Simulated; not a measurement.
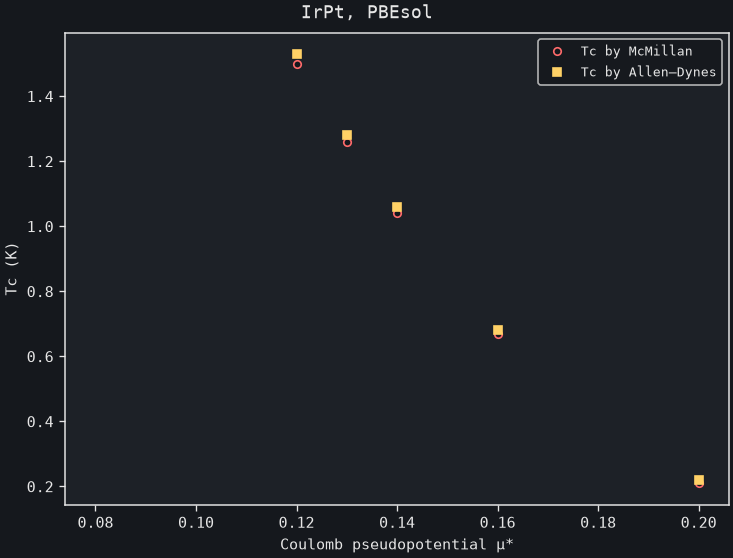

The picture above shows the Tc by McMillan and Tc by Allen–Dynes against Coulomb pseudopotential μ* for IrPt, space group R-3m (No. 166).

The given structure:
```
CELL_PARAMETERS angstrom
1.37554 0.79417 4.43376
-1.37554 0.79417 4.43376
0.00000 -1.58834 4.43376
ATOMIC_POSITIONS crystal
Ir 0.00000 0.00000 0.00000
Pt 0.50000 0.50000 0.50000
```

Computed with an electronic-structure code: plane-wave density functional theory, PAW datasets, Methfessel-Paxton smearing 0.2 eV: electron-phonon coupling from a displaced supercell and closed forms of the transition temperature against the Coulomb pseudopotential; spin fluctuations left out. Level: PBEsol, no spin polarisation.

PAW set soft_2; wave cutoff 420 eV; k mesh 14×14×14; supercell (2, 2, 2); fine mesh 28×28×28.

The points at Coulomb pseudopotential μ* 0.08 and 0.10 are left out of the plot. What values does the calculation give there?

| Coulomb pseudopotential μ* | Tc by McMillan (K) | Tc by Allen–Dynes (K) |
| --- | --- | --- |
| 0.08 | 2.71 | 2.77 |
| 0.10 | 2.06 | 2.10 |

Keep in mind: no spin-orbit coupling, which matters for these elements; not converged in the fine mesh; small supercell, couplings not converged in it.

Cost: the PBEsol phonon run behind this took 20 min of wall time on 8 threads of Arm Neoverse V1, with a peak memory of 12 GiB. Command: `dft run input.yaml --threads 8 --pin off --max-ram 15360MiB --backend cpu --events-out ev --progress --plain --runs-dir out`. The host was shared, so the time is rough. The program was a development build.
